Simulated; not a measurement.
# BaFeO$_{3}$: single-point calculation (part 2 of 2)

Continued. System: BaFeO$_{3}$ (Pm-3m, 5 atoms in the cell). Method: DFT PBEsol, spin-orbit coupling, plane waves, PAW; cutoff 420 eV, 10×10×10 k-mesh, Gaussian smearing of 0.1 eV. The structure derives from an entry of the Crystallography Open Database. It belongs to a series of runs on one base structure; here: spin axis: a_plus_b_plus_c conventional axis.

Geometry of the input (Å; fractional positions):
```
4.0200  0.0000  0.0000
0.0000  4.0200  0.0000
0.0000  0.0000  4.0200
Ba 0.0000  0.0000  0.0000
Fe 0.5000  0.5000  0.5000
O  0.5000  0.5000  0.0000
O  0.0000  0.5000  0.5000
O  0.5000  0.0000  0.5000
```

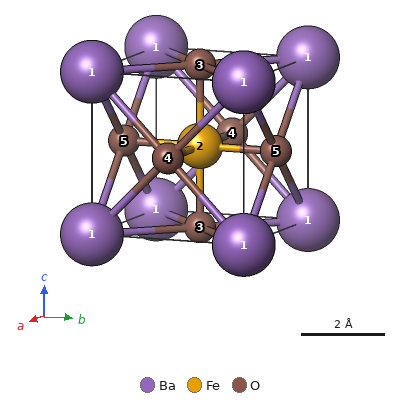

Figure 1. The structure (ball-and-stick view of the cell of the calculation, seen slightly off an axis; atoms are numbered from 1 in the order of the input).

Output, continued:
```
SCF iter   1: F=—  HF=-12001.890539 eV  |F-HF|=—  |Δ(HF+E_count)|=         —  Δρ=9.62e-2  dr2=5.32e0  dr2_m=5.97e-1  ethr=3.10e-3  |M|=3.49e0 ∫|m|=3.61e0 μB  |m|>n=0.0e0 m-floor=0.0e0 τ_xc=4.9e-15 mc-row=0.0e0  β_m=0.30  ⟨swp⟩=10.0  Hψ=35073  notcnv=0  defer=9
preconditioner: auto → Kerker (q_TF=auto, 2.557 Å⁻¹)  [metal: Δε(μ)=0.060 eV  Ē_g=9.924 eV  σ=0.100 eV  W_gap=0.32  n_scr=18 (ndim 8)  ℏωp=26.9 eV  f_vac=0.000  D(μ)=0.93/eV (n_scr^D=6)]
spin=Noncollinear: Kerker preconditioning applied to the charge; magnetization (m_x, m_y, m_z) channels mix plain (no charge-response kernel on spin).
SCF iter   2: F=—  HF=-12001.435507 eV  |F-HF|=—  |Δ(HF+E_count)|=   4.55e-1  Δρ=5.92e-2  dr2=2.96e0  dr2_m=6.54e-2  ethr=3.10e-3  |M|=3.85e0 ∫|m|=3.94e0 μB  |m|>n=0.0e0 m-floor=0.0e0 τ_xc=3.9e-4 mc-row=0.0e0  β_m=1.00  ⟨swp⟩=2.9  Hψ=10948  notcnv=0  defer=445
SCF iter   3: F=—  HF=-12001.314792 eV  |F-HF|=—  |Δ(HF+E_count)|=   1.21e-1  Δρ=3.32e-2  dr2=1.08e0  dr2_m=3.57e-2  ethr=3.10e-3  |M|=3.73e0 ∫|m|=3.84e0 μB  |m|>n=0.0e0 m-floor=0.0e0 τ_xc=8.9e-4 mc-row=0.0e0  β_m=0.30  ⟨swp⟩=2.6  Hψ=9667  notcnv=0  defer=451
SCF iter   4: F=—  HF=-12001.089888 eV  |F-HF|=—  |Δ(HF+E_count)|=   2.25e-1  Δρ=1.58e-2  dr2=2.32e-1  dr2_m=2.53e-2  ethr=2.47e-3  |M|=3.77e0 ∫|m|=3.86e0 μB  |m|>n=0.0e0 m-floor=0.0e0 τ_xc=1.1e-3 mc-row=0.0e0  β_m=0.30  ⟨swp⟩=2.3  Hψ=11163  notcnv=0  defer=432
SCF iter   5: F=—  HF=-12000.995784 eV  |F-HF|=—  |Δ(HF+E_count)|=   9.41e-2  Δρ=1.14e-2  dr2=6.33e-2  dr2_m=2.13e-2  ethr=5.28e-4  |M|=3.79e0 ∫|m|=3.87e0 μB  |m|>n=0.0e0 m-floor=0.0e0 τ_xc=1.2e-3 mc-row=0.0e0  β_m=0.30  ⟨swp⟩=2.9  Hψ=12012  notcnv=0  defer=428
SCF iter   6: F=—  HF=-12001.004523 eV  |F-HF|=—  |Δ(HF+E_count)|=   8.74e-3  Δρ=1.12e-2  dr2=7.08e-2  dr2_m=5.57e-2  ethr=1.44e-4  |M|=3.71e0 ∫|m|=3.79e0 μB  |m|>n=0.0e0 m-floor=0.0e0 τ_xc=1.4e-3 mc-row=0.0e0  β_m=0.30  ⟨swp⟩=2.0  Hψ=10345  notcnv=0  defer=425
SCF iter   7: F=—  HF=-12001.016026 eV  |F-HF|=—  |Δ(HF+E_count)|=   1.15e-2  Δρ=5.77e-3  dr2=1.78e-2  dr2_m=1.35e-2  ethr=1.44e-4  |M|=3.73e0 ∫|m|=3.82e0 μB  |m|>n=0.0e0 m-floor=0.0e0 τ_xc=1.4e-3 mc-row=0.0e0  β_m=1.00  ⟨swp⟩=2.1  Hψ=9761  notcnv=0  defer=425
SCF iter   8: F=—  HF=-12001.021450 eV  |F-HF|=—  |Δ(HF+E_count)|=   5.42e-3  Δρ=3.38e-3  dr2=3.51e-3  dr2_m=5.10e-3  ethr=4.04e-5  |M|=3.70e0 ∫|m|=3.79e0 μB  |m|>n=0.0e0 m-floor=0.0e0 τ_xc=1.4e-3 mc-row=0.0e0  β_m=0.30  ⟨swp⟩=2.0  Hψ=10724  notcnv=0  defer=425
SCF iter   9: F=—  HF=-12001.023341 eV  |F-HF|=—  |Δ(HF+E_count)|=   1.89e-3  Δρ=2.17e-3  dr2=2.91e-3  dr2_m=1.29e-3  ethr=7.99e-6  |M|=3.71e0 ∫|m|=3.80e0 μB  |m|>n=0.0e0 m-floor=0.0e0 τ_xc=1.4e-3 mc-row=0.0e0  β_m=1.00  ⟨swp⟩=2.0  Hψ=11612  notcnv=0  defer=425
SCF iter  10: F=—  HF=-12001.023772 eV  |F-HF|=—  |Δ(HF+E_count)|=   4.32e-4  Δρ=1.30e-3  dr2=3.15e-5  dr2_m=7.52e-4  ethr=6.62e-6  |M|=3.70e0 ∫|m|=3.78e0 μB  |m|>n=0.0e0 m-floor=0.0e0 τ_xc=1.4e-3 mc-row=0.0e0  β_m=0.30  ⟨swp⟩=1.1  Hψ=6757  notcnv=0  defer=425
SCF iter  11: F=—  HF=-12001.024322 eV  |F-HF|=—  |Δ(HF+E_count)|=   5.50e-4  Δρ=1.30e-3  dr2=1.30e-5  dr2_m=7.51e-4  ethr=7.17e-8  |M|=3.69e0 ∫|m|=3.78e0 μB  |m|>n=0.0e0 m-floor=0.0e0 τ_xc=1.4e-3 mc-row=0.0e0  β_m=0.30  ⟨swp⟩=3.0  Hψ=11241  notcnv=0  defer=425
Mixer restart at iter 11: flushing history
spin-set hold released at iteration 11 (site moments contracting): the magnetisation degrees of freedom join the quasi-Newton model from the next iteration; the mixer history was flushed
SCF iter  12: F=—  HF=-12001.024711 eV  |F-HF|=—  |Δ(HF+E_count)|=   3.89e-4  Δρ=1.36e-3  dr2=6.21e-5  dr2_m=8.29e-4  ethr=2.96e-8  |M|=3.69e0 ∫|m|=3.77e0 μB  |m|>n=0.0e0 m-floor=0.0e0 τ_xc=1.5e-3 mc-row=0.0e0  β_m=0.41  ⟨swp⟩=2.3  Hψ=11052  notcnv=0  defer=425
SCF iter  13: F=—  HF=-12001.025574 eV  |F-HF|=—  |Δ(HF+E_count)|=   8.63e-4  Δρ=1.61e-3  dr2=1.33e-3  dr2_m=5.11e-5  ethr=2.96e-8  |M|=3.68e0 ∫|m|=3.76e0 μB  |m|>n=0.0e0 m-floor=0.0e0 τ_xc=1.5e-3 mc-row=0.0e0  β_m=0.49  ⟨swp⟩=3.0  Hψ=15049  notcnv=0  defer=425
SCF iter  14: F=—  HF=-12001.025608 eV  |F-HF|=—  |Δ(HF+E_count)|=   3.36e-5  Δρ=1.15e-3  dr2=9.70e-4  dr2_m=2.73e-4  ethr=2.96e-8  |M|=3.67e0 ∫|m|=3.75e0 μB  |m|>n=0.0e0 m-floor=0.0e0 τ_xc=1.5e-3 mc-row=0.0e0  β_m=0.52  ⟨swp⟩=3.0  Hψ=14725  notcnv=0  defer=425
SCF iter  15: F=—  HF=-12001.025534 eV  |F-HF|=—  |Δ(HF+E_count)|=   7.43e-5  Δρ=3.99e-4  dr2=1.30e-4  dr2_m=4.46e-5  ethr=2.96e-8  |M|=3.67e0 ∫|m|=3.75e0 μB  |m|>n=0.0e0 m-floor=0.0e0 τ_xc=1.5e-3 mc-row=0.0e0  β_m=0.60  ⟨swp⟩=2.0  Hψ=10890  notcnv=0  defer=425
SCF iter  16: F=—  HF=-12001.025522 eV  |F-HF|=—  |Δ(HF+E_count)|=   1.14e-5  Δρ=6.56e-5  dr2=5.59e-6  dr2_m=1.44e-6  ethr=2.96e-8  |M|=3.67e0 ∫|m|=3.75e0 μB  |m|>n=0.0e0 m-floor=0.0e0 τ_xc=1.5e-3 mc-row=0.0e0  β_m=0.65  ⟨swp⟩=2.1  Hψ=10414  notcnv=0  defer=425
SCF iter  17: F=—  HF=-12001.025738 eV  |F-HF|=—  |Δ(HF+E_count)|=   2.16e-4  Δρ=3.45e-5  dr2=7.43e-7  dr2_m=1.76e-8  ethr=1.27e-8  |M|=3.67e0 ∫|m|=3.75e0 μB  |m|>n=0.0e0 m-floor=0.0e0 τ_xc=1.4e-3 mc-row=0.0e0  β_m=0.83  ⟨swp⟩=2.0  Hψ=9541  notcnv=0  defer=425
SCF iter  18: F=—  HF=-12001.025737 eV  |F-HF|=—  |Δ(HF+E_count)|=   4.67e-7  Δρ=2.38e-5  dr2=4.19e-7  dr2_m=2.06e-8  ethr=1.69e-9  |M|=3.67e0 ∫|m|=3.75e0 μB  |m|>n=0.0e0 m-floor=0.0e0 τ_xc=1.5e-3 mc-row=0.0e0  β_m=0.83  ⟨swp⟩=2.1  Hψ=10829  notcnv=0  defer=425
SCF iter  19: F=—  HF=-12001.025737 eV  |F-HF|=—  |Δ(HF+E_count)|=   9.51e-9  Δρ=2.13e-5  dr2=3.05e-7  dr2_m=1.32e-8  ethr=9.52e-10  |M|=3.67e0 ∫|m|=3.75e0 μB  |m|>n=0.0e0 m-floor=0.0e0 τ_xc=1.5e-3 mc-row=0.0e0  β_m=0.89  ⟨swp⟩=1.1  Hψ=5849  notcnv=0  defer=425
SCF iter  20: F=—  HF=-12001.025737 eV  |F-HF|=—  |Δ(HF+E_count)|=   2.76e-8  Δρ=2.13e-6  dr2=1.55e-9  dr2_m=4.86e-11  ethr=6.93e-10  |M|=3.67e0 ∫|m|=3.75e0 μB  |m|>n=0.0e0 m-floor=0.0e0 τ_xc=1.5e-3 mc-row=0.0e0  β_m=0.92  ⟨swp⟩=1.2  Hψ=5960  notcnv=0  defer=425
SCF iter  21: F=—  HF=-12001.025737 eV  |F-HF|=—  |Δ(HF+E_count)|=  3.29e-10  Δρ=6.92e-7  dr2=1.02e-10  dr2_m=8.13e-12  ethr=3.53e-12  |M|=3.67e0 ∫|m|=3.75e0 μB  |m|>n=0.0e0 m-floor=0.0e0 τ_xc=1.4e-3 mc-row=0.0e0  β_m=0.96  ⟨swp⟩=2.1  Hψ=10670  notcnv=0  defer=425
SCF iter  22: F=-12001.025737 eV  HF=-12001.025737 eV  |F-HF|=3.64e-12  |Δ(HF+E_count)|=  5.09e-11  Δρ=1.44e-7  dr2=5.74e-12  dr2_m=6.60e-13  ethr=1.00e-12  |M|=3.67e0 ∫|m|=3.75e0 μB  |m|>n=0.0e0 m-floor=0.0e0 τ_xc=1.4e-3 mc-row=0.0e0  ⟨swp⟩=14.2  Hψ=33210  notcnv=0
SCF 1 converged in 22 iterations: F = -12001.025737 eV  dr2 = 5.74e-12
  greatest PAW one-centre occupation: 1.000 electrons in one spin orbital (limit 2), on the Fe atom at site 1 (counted from 0), in its partial waves of l = 0
SCF converged after 22 iterations
Magnetization: |M| = 3.6703 μB,  M = (+2.1190, +2.1190, +2.1190) μB
Absolute magnetization: 3.7572 μB (∫|m|, with the PAW one-centre terms)
  site 0: m = (+0.0078, +0.0078, +0.0078) μB, |m| = 0.0135 μB  (R = 1.17 Å)
  site 1: m = (+1.6586, +1.6586, +1.6586) μB, |m| = 2.8728 μB  (R = 0.83 Å)
  site 2: m = (+0.0941, +0.0941, +0.0942) μB, |m| = 0.1631 μB  (R = 0.83 Å)
  site 3: m = (+0.0942, +0.0941, +0.0941) μB, |m| = 0.1631 μB  (R = 0.83 Å)
  site 4: m = (+0.0941, +0.0942, +0.0941) μB, |m| = 0.1631 μB  (R = 0.83 Å)
Free energy (F): -12001.025737 eV
Harris-Foulkes:  -12001.025737 eV  (|F-HF|=3.64e-12)
Internal energy: -12001.017976 eV  (E = F + TS)
E sigma→0 (E₀):  -12001.021857 eV
Entropy (-TS):   -0.007761 eV (-1.552 meV/atom)
Fermi energy:    10.038742 eV
--- Per-component energies (eV) ---
  E_band       = -332.397265
  E_kinetic    = 1027.167867
  E_local      = -4218.800428  (includes V_loc(G=0)·N_el)
  E_nonlocal   = 422.973396
  E_hartree    = 1716.708301
  E_xc         = -500.130877
  E_vxc        = -564.277885  (∫ρ·V_xc dr)
  E_paw        = -6932.009128  (= ΣΔE_a)
  E_vpaw       = -432.884490  (= ΣTr[D̂ρ^β])
  E_aug_tail   = 0.007666  (compensation charges beyond the density's cutoff)
  E_ewald      = -3517.373015
  E_core_change = 0.438241  (= ΣΔE_core)
  E_smearing   = -0.007761  (= −TS)
  E_closure    = 0.000000  (closes the sum)
  Σ components = -12001.025737   (vs F -12001.025737, Δ=0.00e0)
--- Forces (eV/Å), atoms counted from 1 ---
  atom   1  Ba    -0.00000000    -0.00000000    -0.00000000
  atom   2  Fe    -0.00000000    -0.00000000     0.00000000
  atom   3  O      0.00000000    -0.00000000     0.00000000
  atom   4  O      0.00000000    -0.00000000     0.00000000
  atom   5  O      0.00000000    -0.00000000     0.00000000
  max |Σ_I F_I| component: 6.51e-19 eV/Å
--- Stress (GPa, compression-positive) ---
      -13.019914       0.000860       0.000860
        0.000860     -13.019914       0.000860
        0.000860       0.000860     -13.019914
  P = ⅓ Tr σ = -13.0199 GPa (-130.199 kbar)
--- Band table (eV; the first three rows and the last of 116) ---
  k-point 0: bands = ["-79.7782", "-76.1945", "-46.5422", "-46.0642", "-45.3754", "-42.7396", "-42.2692", "-41.8851", "-14.8908", "-14.8732", "-7.6387", "-7.3607", "-6.6339", "-6.6339", "-6.3133", "-6.3133", "-1.4463", "-1.4388", "0.4413", "0.4526", "0.4640", "0.4753", "6.2235", "6.2738", "6.4112", "6.5074", "6.5202", "6.5520", "6.5522", "6.5825", "6.5862", "7.6117", "7.6120", "8.2950", "8.3001", "8.3055", "8.6705", "8.6760", "8.6812", "9.1403", "9.1871", "9.2617", "9.4753", "9.5243", "9.5636", "9.6566", "9.6872", "9.7119", "10.5357", "10.5358", "14.7650", "14.7650", "14.8317", "14.8317"]
  k-point 1: bands = ["-79.7782", "-76.1945", "-46.5423", "-46.0642", "-45.3754", "-42.7396", "-42.2693", "-41.8851", "-14.8800", "-14.8627", "-7.6396", "-7.3619", "-6.6563", "-6.6310", "-6.3389", "-6.3103", "-1.4238", "-1.4160", "0.4666", "0.4818", "0.4910", "0.5070", "5.9422", "6.2027", "6.3251", "6.4011", "6.4796", "6.4911", "6.5164", "6.5513", "6.5634", "7.6118", "7.8119", "8.2241", "8.3337", "8.3420", "8.5007", "8.5117", "8.5930", "9.1103", "9.1630", "9.2472", "9.2517", "9.3490", "9.3825", "9.6883", "9.9673", "10.0014", "10.5364", "10.8459", "14.9351", "14.9521", "15.0107", "15.0186"]
  k-point 2: bands = ["-79.7782", "-76.1945", "-46.5423", "-46.0642", "-45.3755", "-42.7397", "-42.2694", "-41.8852", "-14.8513", "-14.8350", "-7.6507", "-7.3738", "-6.7034", "-6.6234", "-6.3943", "-6.3024", "-1.3666", "-1.3579", "0.5262", "0.5457", "0.5754", "0.5991", "5.3046", "5.9552", "6.1855", "6.2423", "6.3579", "6.3825", "6.4263", "6.4802", "6.5599", "7.6117", "7.8974", "8.0363", "8.1844", "8.2090", "8.3889", "8.4127", "8.4257", "8.6849", "9.1223", "9.1307", "9.2017", "9.2061", "9.3918", "9.7000", "10.3824", "10.4147", "10.5397", "11.3536", "15.3841", "15.4653", "15.4812", "15.5331"]
  k-point 115: bands = ["-79.7782", "-76.1946", "-46.5429", "-46.0648", "-45.3762", "-42.7407", "-42.2704", "-41.8863", "-14.6236", "-14.6124", "-6.8101", "-6.8063", "-6.8024", "-6.5208", "-6.5168", "-6.5128", "-1.9783", "-1.9653", "-0.3180", "-0.2952", "-0.2726", "-0.2503", "3.6492", "3.9063", "4.3056", "4.3056", "5.6210", "5.6222", "5.6865", "5.7632", "5.8486", "7.1537", "7.2850", "7.4148", "9.2636", "9.3184", "9.3212", "9.3306", "9.3336", "9.3746", "9.7335", "9.7397", "9.7457", "11.4545", "11.4590", "11.4662", "12.0698", "12.0698", "13.8523", "13.8523", "16.2337", "16.2465", "16.2631", "16.3276"]
--- Löwdin populations: 5 sites ---
  site symbol       q [e]
     0     Ba      8.2590
     1     Fe     14.7069
     2      O      6.8748
     3      O      6.8748
     4      O      6.8748
  spilling = 0.009307 (of n_electrons = 44.000000)
```

File populations.tsv:
```
# site	symbol	l	j	q
# orbitals = lowdin
# n_electrons = 44.000000
# spilling = 0.009307
0	Ba	0_5S	0.5	1.944330
0	Ba	0_6S	0.5	0.358395
0	Ba	1_5P	0.5	1.988132
0	Ba	1_5P	1.5	3.968188
1	Fe	0_3S	0.5	1.985236
1	Fe	0_4S	0.5	0.489767
1	Fe	1_3P	0.5	1.998563
1	Fe	1_3P	1.5	3.996972
1	Fe	2_3D	1.5	2.552683
1	Fe	2_3D	2.5	3.683715
2	O	0_2S	0.5	1.859409
2	O	1_2P	0.5	1.674979
2	O	1_2P	1.5	3.340446
3	O	0_2S	0.5	1.859409
3	O	1_2P	0.5	1.674979
3	O	1_2P	1.5	3.340446
4	O	0_2S	0.5	1.859409
4	O	1_2P	0.5	1.674979
4	O	1_2P	1.5	3.340446
```

Summary:

| quantity | value |
| --- | --- |
| outcome | converged |
| space group (tolerance 0.01 Å) | Pm-3m (221) |
| electrons treated | 44 |
| free energy | −12001.0257 eV |
| Fermi energy | 10.039 eV |
| gap on the k-point mesh | none (metallic) |
| net moment of the cell | 3.67 μB |
| integrated absolute moment | 3.76 μB |
| pressure | −13.02 GPa |
| largest force (length of the vector) | under 0.001 eV/Å |
| hardware | 1 thread of Arm Neoverse V1, 24 GiB of memory available, shared host |
| wall time | 5.7 min |
| peak memory | 0.95 GiB |

The electronic state found may not be the lowest one. The cell is under a tension of 13.0 GPa at this level, so it is not at its volume of zero pressure.
